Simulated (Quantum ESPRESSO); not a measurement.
# Energy of ErAlO3 along an even scaling of the cell

System: ErAlO3 (Pm-3m, 5 atoms in the cell).
Method: Kohn-Sham DFT of a periodic cell, PBE, SSSP 1.3 efficiency PBE, spin-polarised (Quantum ESPRESSO 7.5).

The 7 runs differ only in the geometry, by an even scaling of the cell at fixed fractional positions. The structure derives from a Materials Project entry.

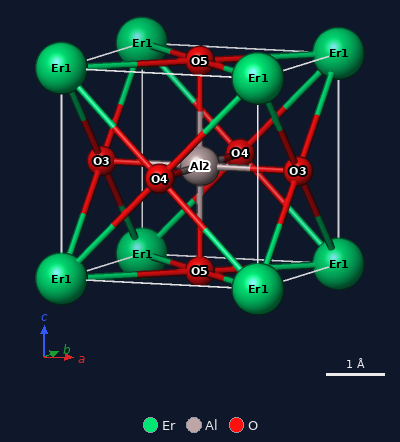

Figure 1. The structure of run 4 (ball-and-stick view of the cell of the calculation, seen slightly off an axis; atoms are numbered from 1 in the order of the input). An atom can appear more than once, as a periodic image.

## Input of run 4
```
&CONTROL
  calculation = 'scf'
  prefix = 'pwscf'
  outdir = './tmp'
  pseudo_dir = './pseudo'
  tprnfor = .true.
  tstress = .true.
  disk_io = 'nowf'
/
&SYSTEM
  ibrav = 0
  nat = 5
  ntyp = 3
  ecutwfc = 55
  ecutrho = 440
  nbnd = 33
  occupations = 'smearing'
  smearing = 'fd'
  degauss = 0.00367493
  nspin = 2
  starting_magnetization(1) = 0.1364
  starting_magnetization(2) = 0
  starting_magnetization(3) = 0
/
&ELECTRONS
  conv_thr = 1d-09
  electron_maxstep = 120
  mixing_beta = 0.3
/
ATOMIC_SPECIES
Er   167.2590 Er.paw.z_22.atompaw.wentzcovitch.v1.2.upf
Al    26.9815 Al.pbe-n-kjpaw_psl.1.0.0.UPF
O     15.9990 O.pbe-n-kjpaw_psl.0.1.UPF
CELL_PARAMETERS angstrom
   3.6954600000    0.0000000000    0.0000000000
   0.0000000000    3.6954600000    0.0000000000
   0.0000000000    0.0000000000    3.6954600000
ATOMIC_POSITIONS crystal
Er     0.0000000000    0.0000000000    0.0000000000
Al     0.5000000000    0.5000000000    0.5000000000
O      0.0000000000    0.5000000000    0.5000000000
O      0.5000000000    0.0000000000    0.5000000000
O      0.5000000000    0.5000000000    0.0000000000
K_POINTS automatic
7 7 7 0 0 0
```

Command:
```bash
OMP_NUM_THREADS=1 mpirun -n 2 pw.x -nk 2 -in pw.in > pw.out
```

Run 6 differs from it as follows:
```diff
-   3.6954600000    0.0000000000    0.0000000000
-   0.0000000000    3.6954600000    0.0000000000
-   0.0000000000    0.0000000000    3.6954600000
+   3.7440900504    0.0000000000    0.0000000000
+   0.0000000000    3.7440900504    0.0000000000
+   0.0000000000    0.0000000000    3.7440900504
```

## Results, with one run withheld

```tsv
run	volume per atom (Å³)	free energy per atom, from the lowest run given (meV)	pressure (GPa)	gap on the mesh (eV)
1	9.488	40.29	17.65	0.56
2	9.690	21.11	12.22	0.53
3	9.891	8.41	7.29	0.49
4	10.093	1.56	2.93	0.47
5	10.295	0.00	−0.97	0.44
6	10.497	?	?	?
7	10.699	10.64	−7.74	0.39
```

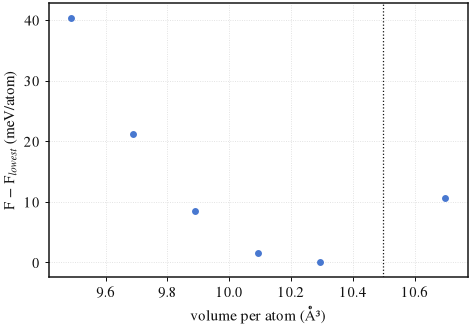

Figure 2. Free energy per atom of the runs given; the dotted line marks run 6.

Estimate the energy of run 6 from the others.

A cubic polynomial in V^(−2/3) (the Birch–Murnaghan form), fitted to the 6 runs given, misses them by at most 0.03 meV per atom. With x = V^(−2/3) − 0.21526 Å⁻², it reads F = 3.6294 + 2166.1 x + 3.1566e+05 x² + 2.0343e+05 x³ (meV per atom). At run 6 it gives 3.17 meV per atom, and the run itself gives 3.18. The slope of the fit gives a pressure −dF/dV of −4.28 GPa there, and the run prints −4.56 GPa. The two needn't agree exactly: the fit is approximate, and the printed stress carries an error of its own. The fit has its minimum at 10.258 Å³ per atom, where V d²F/dV² gives 195 GPa: the bulk modulus at this level, since symmetry fixes the shape and the positions. The gap on the mesh goes, without turning, from 0.56 eV in run 1 to 0.39 eV in run 7; run 6 has 0.41 eV. These are gaps of this functional on this mesh, which can miss the band edges; they aren't the measured gap.

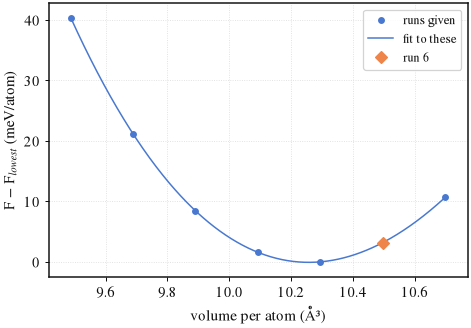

Figure 3. The fit and the withheld run.

## Some lines of the output (run 6)
```
[...]
     total energy              =   -1051.09819215 Ry
     total energy              =   -1051.09810613 Ry
     total energy              =   -1051.09826540 Ry
     total energy              =   -1051.09822750 Ry
     total energy              =   -1051.09825118 Ry
     total energy              =   -1051.09825540 Ry
     total energy              =   -1051.09825577 Ry
     total energy              =   -1051.09825599 Ry
     total energy              =   -1051.09825600 Ry
     the Fermi energy is    12.3534 ev
!    total energy              =   -1051.09825600 Ry
     The total energy is F=E-TS. E is the sum of the following terms:
     Computing stress (Cartesian axis) and pressure
          total   stress  (Ry/bohr**3)                   (kbar)     P=      -45.61
```

Notes: Semilocal DFT without U tends to delocalise the f electrons of such compounds and to underestimate the gap.

Time and hardware: 7 timed runs behind this (PBE single point; inputs of 5 atoms) needed 2.7 to 3 min of wall time each (median 2.9 min), on 2 MPI ranks of Arm Neoverse N1. The hosts were shared, so the times are rough.
